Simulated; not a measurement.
## Energy of HfN along an even scaling of the cell

System: HfN (F-43m, 2 atoms in the cell).
Method: Kohn-Sham DFT of a periodic cell, PBEsol, all-electron LAPW, scalar-relativistic, no spin polarisation.

The 7 runs differ only in the geometry, by an even scaling of the cell at fixed fractional positions. The structure derives from a Materials Project entry.

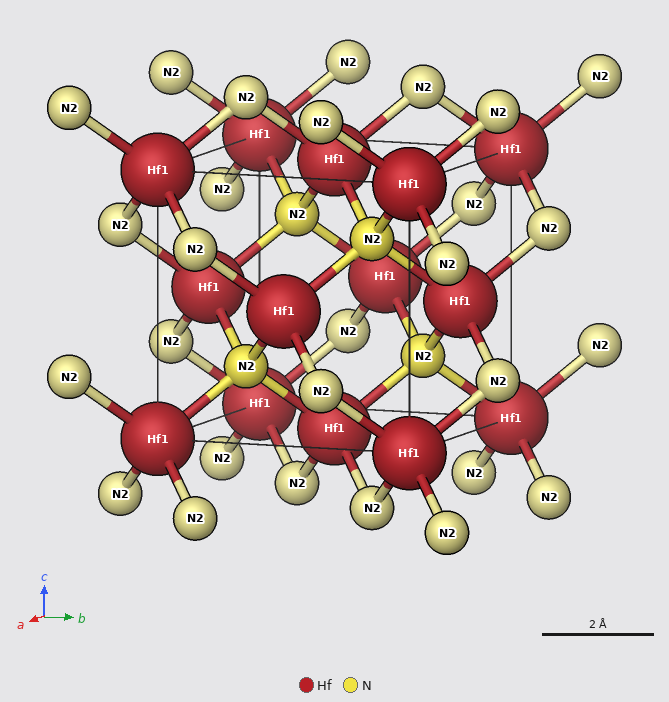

Figure 1. The structure of run 4 (ball-and-stick view of the cell 4 times as large as that of the calculation, set on its symmetry axes, seen slightly off an axis; neighbours outside the cell are drawn fainter; atoms are numbered from 1 in the order of the input). An atom can appear more than once, as a periodic image.

## Input of run 4
```yaml
crystal:
  lattice:
    - [0.0, 2.454822, 2.454822]
    - [2.454822, 0.0, 2.454822]
    - [2.454822, 2.454822, 0.0]
  atoms:
    - { symbol: Hf, position: [0.0, 0.0, 0.0] }
    - { symbol: "N", position: [0.25, 0.25, 0.25] }
kpoints:
  mp_grid: { grid: [9, 9, 9] }
scf:
  occupations: { method: fermi_dirac, width: 0.05 }
hamiltonian:
  xc: pbesol
  pseudopotentials: { kind: all_electron, lapw: { basis_error: 0.0005 } }
output:
  forces: true
  stress: true
  eigenvalues: true
```

Command:
```bash
dft run input.yaml --threads 1 --pin off --max-ram 3072MiB --backend cpu --events-out ev --progress --plain --runs-dir out
```

Lattice vectors (Å) and fractional positions of run 4:
```
   0.000000    2.454822    2.454822
   2.454822    0.000000    2.454822
   2.454822    2.454822    0.000000
Hf  0.000000  0.000000  0.000000
N   0.250000  0.250000  0.250000
```

Run 6 differs from it as follows:
```diff
-    - [0.0, 2.454822, 2.454822]
-    - [2.454822, 0.0, 2.454822]
-    - [2.454822, 2.454822, 0.0]
+    - [0.0, 2.487125994, 2.487125994]
+    - [2.487125994, 0.0, 2.487125994]
+    - [2.487125994, 2.487125994, 0.0]
```

## Results, with one run withheld

```csv
run,volume per atom (Å³),"free energy per atom, from the lowest run given (meV)",pressure (GPa)
1,13.906,11.37,7.72
2,14.201,1.57,3.00
3,14.497,0.00,−1.22
4,14.793,5.83,−5.02
5,15.089,18.32,−8.45
6,15.385,?,?
7,15.681,60.82,−14.36
```

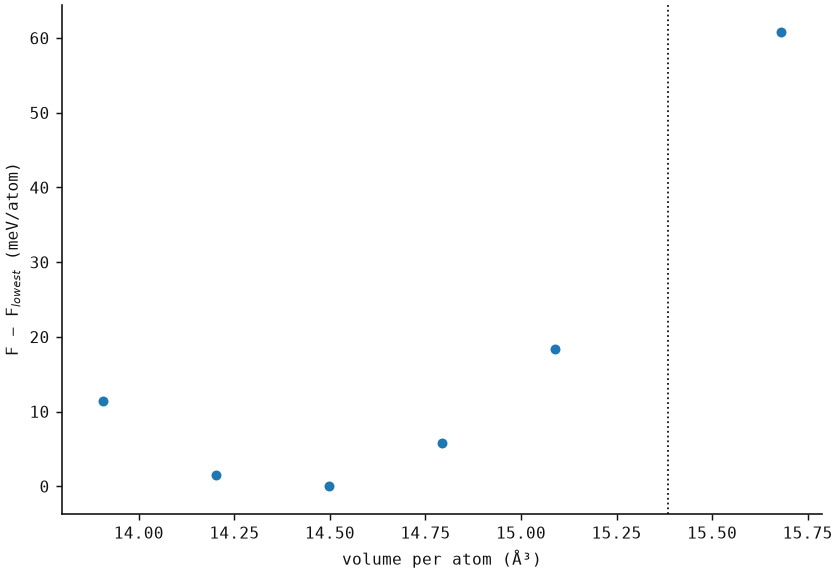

Figure 2. Free energy per atom of the runs given; the dotted line marks run 6.

What should run 6 give?

A cubic polynomial in V^(−2/3) (the Birch–Murnaghan form), fitted to the 6 runs given, misses them by at most 0.01 meV per atom. With x = V^(−2/3) − 0.16683 Å⁻², it reads F = 2.6646 − 2931.5 x + 7.1339e+05 x² + 2.1975e+05 x³ (meV per atom). At run 6 it gives 36.86 meV per atom, and the run itself gives 36.85. The slope of the fit gives a pressure −dF/dV of −11.55 GPa there, and the run prints −11.56 GPa. The fit has its minimum at 14.409 Å³ per atom, where V d²F/dV² gives 201 GPa: the bulk modulus at this level, since symmetry fixes the shape and the positions.

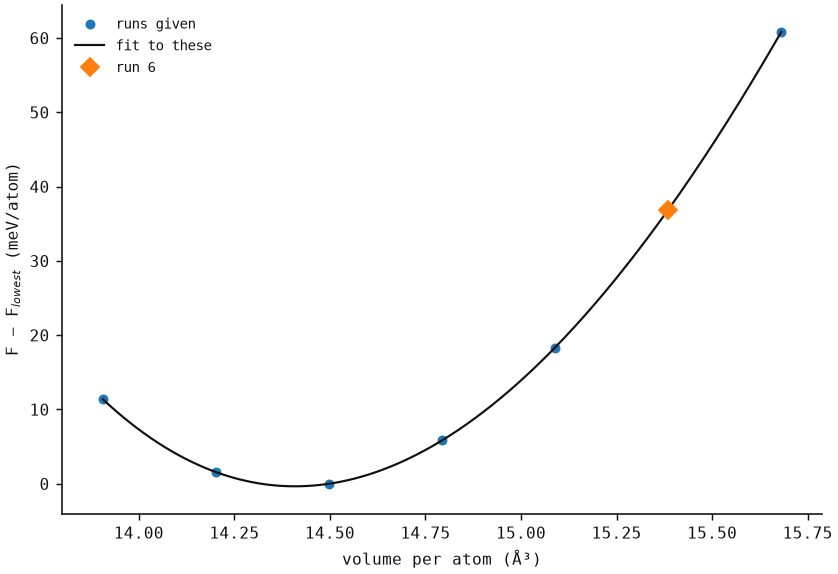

Figure 3. The fit and the withheld run.

## Output, shortened to warnings, some set-up lines, iterations and results (run 6)
```
Basis set: ecut = 411.0769364558051 eV, 561 PW (Γ), exchange–correlation at level 2
Symmetry: 24 space group operations
k-points: 35 of 729 (time reversal used)
Initial density: superposition of atomic densities (chi_scale 0.1, normalization cell, long waves kept (reshape's long-wave potential 0.00 eV rms))
[...]
SCF iter   1: F=—  HF=-411617.010692 eV  |F-HF|=—  |Δ(HF+E_count)|=         —  Δρ=1.27e-1  dr2=6.93e0  ethr=1.36e-2  ⟨swp⟩=2.0  Hψ=6615  notcnv=0
SCF iter   2: F=—  HF=-411615.084327 eV  |F-HF|=—  |Δ(HF+E_count)|=    1.93e0  Δρ=5.36e-2  dr2=8.33e-1  ethr=1.36e-2  ⟨swp⟩=3.0  Hψ=3227  notcnv=0
SCF iter   3: F=—  HF=-411614.577627 eV  |F-HF|=—  |Δ(HF+E_count)|=   5.07e-1  Δρ=9.72e-3  dr2=3.24e-2  ethr=6.34e-5  ⟨swp⟩=2.0  Hψ=5731  notcnv=0
SCF iter   4: F=—  HF=-411614.551183 eV  |F-HF|=—  |Δ(HF+E_count)|=         —  Δρ=4.63e-3  dr2=7.56e-3  ethr=6.34e-5  ⟨swp⟩=2.0  Hψ=3424  notcnv=0
SCF iter   5: F=—  HF=-411614.545517 eV  |F-HF|=—  |Δ(HF+E_count)|=   5.67e-3  Δρ=1.14e-3  dr2=3.17e-4  ethr=1.48e-5  ⟨swp⟩=2.0  Hψ=3272  notcnv=0
SCF iter   6: F=—  HF=-411614.545137 eV  |F-HF|=—  |Δ(HF+E_count)|=   3.80e-4  Δρ=3.20e-4  dr2=1.84e-5  ethr=6.21e-7  ⟨swp⟩=2.5  Hψ=3291  notcnv=0
SCF iter   7: F=—  HF=-411614.545133 eV  |F-HF|=—  |Δ(HF+E_count)|=   3.73e-6  Δρ=9.50e-5  dr2=3.53e-6  ethr=3.61e-8  ⟨swp⟩=3.0  Hψ=3395  notcnv=0
SCF iter   8: F=—  HF=-411614.545133 eV  |F-HF|=—  |Δ(HF+E_count)|=   5.56e-7  Δρ=1.74e-5  dr2=1.28e-7  ethr=6.93e-9  ⟨swp⟩=2.0  Hψ=3272  notcnv=0
SCF iter   9: F=-411614.545133 eV  HF=-411614.545133 eV  |F-HF|=3.49e-10  |Δ(HF+E_count)|=   4.19e-8  Δρ=7.90e-7  dr2=2.16e-10  ethr=2.51e-10  ⟨swp⟩=2.0  Hψ=3272  notcnv=0
SCF 1 converged in 9 iterations: F = -411614.545133 eV  dr2 = 2.16e-10
SCF converged after 9 iterations
Free energy (F): -411614.545133 eV
Harris-Foulkes:  -411614.545133 eV  (|F-HF|=3.49e-10)
Internal energy: -411614.539132 eV  (E = F + TS)
E sigma→0 (E₀):  -411614.542132 eV
Entropy (-TS):   -0.006001 eV (-3.000 meV/atom)
Fermi energy:    17.167702 eV
--- Per-component energies (eV) ---
  E_band       = -5698.805438
  E_kinetic    = 457778.587757
  E_xc         = -8471.942078
  E_electrostatic = -860921.184811  (all electrons and nuclei)
  E_smearing   = -0.006001  (= −TS)
  E_closure    = 0.000000  (closes the sum)
  E_atoms      = -411595.030029  (free atoms, spherical and without spin; not in F)
  Σ components = -411614.545133   (vs F -411614.545133, Δ=0.00e0)
  Basis errors (estimates in eV, not in F): energy 2.2e-4 per atom: plane waves 2.0e-4 (1.2e-4 summed), levels above the bands 2.7e-70, relativity 1.5e-8, radial functions 2.1e-5, core shells 1.6e-11; eigenvalues (radial functions only) 1.4e-6; not estimated: angular momenta, meshes, grids; target …
--- Forces (eV/Å), atoms counted from 1 ---
  atom   1  Hf     0.00000000    -0.00000000     0.00000000
  atom   2  N     -0.00000000     0.00000000    -0.00000000
  max |Σ_I F_I| component: 7.40e-17 eV/Å
--- Stress (GPa, compression-positive) ---
      -11.559589       0.000000       0.000000
        0.000000     -11.559589      -0.000000
        0.000000      -0.000000     -11.559589
  P = ⅓ Tr σ = -11.5596 GPa (-115.596 kbar)
```

Notes: Spin–orbit coupling is left out, which matters for Hf. The cell holds an odd number of electrons but the run has no spin polarisation.

Run times: 7 timed runs behind this (PBEsol single point; inputs of 2 atoms) took 19 to 21 s of wall time each (median 20 s), on one thread of Arm Neoverse V2. The hosts were shared, so the times are rough. The program was a development build.
